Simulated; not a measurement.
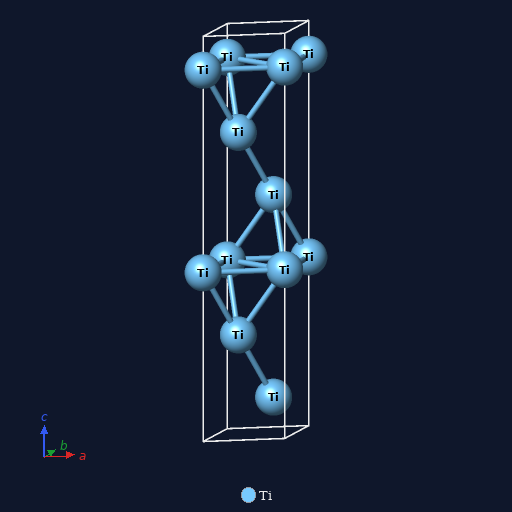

System: Ti, space group Fm-3m (No. 225). The picture shows the cell.

Structure:
```
CELL_PARAMETERS angstrom
2.03000 -2.03000 0.00000
2.03000 0.00000 -2.03000
8.12000 8.12000 8.12000
ATOMIC_POSITIONS crystal
Ti 0.66667 0.66667 0.08332
Ti 0.00000 0.00000 0.91665
Ti 0.33333 0.33333 0.24998
Ti 0.66667 0.66667 0.58332
Ti 0.00000 0.00000 0.41665
Ti 0.33333 0.33333 0.74998
```

Calculation: rigid slide of a crystal across a plane by tilting cell vector c, one fault a cell, unrelaxed, by plane-wave density functional theory with PAW datasets, free energies less that of the undisturbed cell; scalar-relativistic. Level: PBEsol, no spin polarisation.

- wave cutoff: 420 eV
- k mesh: 19×19×4
- occupations: Gaussian
- smearing width: 0.15 eV
- k shift: (0, 0, 0) (mesh steps)
- start: as given
- height of the cut: 0 (fraction of cell vector c)
- slip vector: (1, 1) (multiples of cell vectors a and b)

Predict the fault energy and shear traction against slip. The slip takes the values 0.0000, 0.0833, 0.1667, 0.2500, 0.3333, 0.4167, 0.5000, 0.5833, 0.6667, 0.7500, 0.8333, 0.9167.

The highest fault energy among the points, a lower bound to the barrier to rigid slip along this vector, is 747 mJ/m² at slip 0.333; at slip 0.667 the energy lies below that of the undisturbed crystal (−163 mJ/m²), which is therefore not the lowest state along this slip. The shear traction goes from 0.00 GPa at slip 0.0000 to −1.94 GPa at 0.9167, not monotonically, with a high of 6.90 GPa at 0.2500 and a low of −8.59 GPa at 0.4167. The spacing at cut is 2.34 Å.

```csv
slip (fraction of the slip vector),fault energy (mJ/m²),shear traction (GPa)
0.0000,0.0,0.00
0.0833,87.3,3.94
0.1667,293.7,5.87
0.2500,570.8,6.90
0.3333,747.2,0.00
0.4167,540.1,-8.59
0.5000,191.0,-7.28
0.5833,-63.5,-4.74
0.6667,-163.4,0.00
0.7500,-82.2,3.41
0.8333,56.4,2.43
0.9167,62.6,-1.94
```

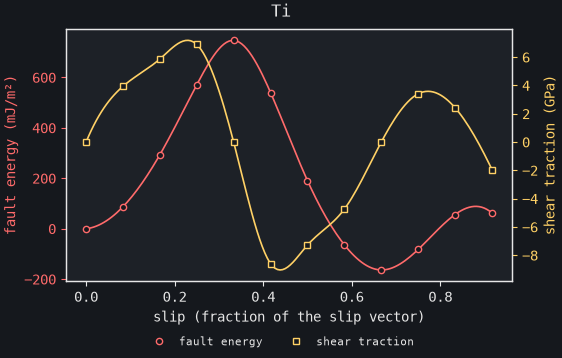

Limits of the calculation: reference crystal is not relaxed.

Run times: 12 of the runs behind this (PBEsol single point; inputs of 6 atoms) took 27 to 66 s of wall time each (median 54 s), on 2 threads of Intel Xeon Platinum 8259CL (Skylake/Cascade Lake). Launch command: `dft run input.yaml --threads 2 --pin off --max-ram 5120MiB --backend cpu --events-out ev --progress --plain --runs-dir out`. The hosts were shared, and the program was a development build.
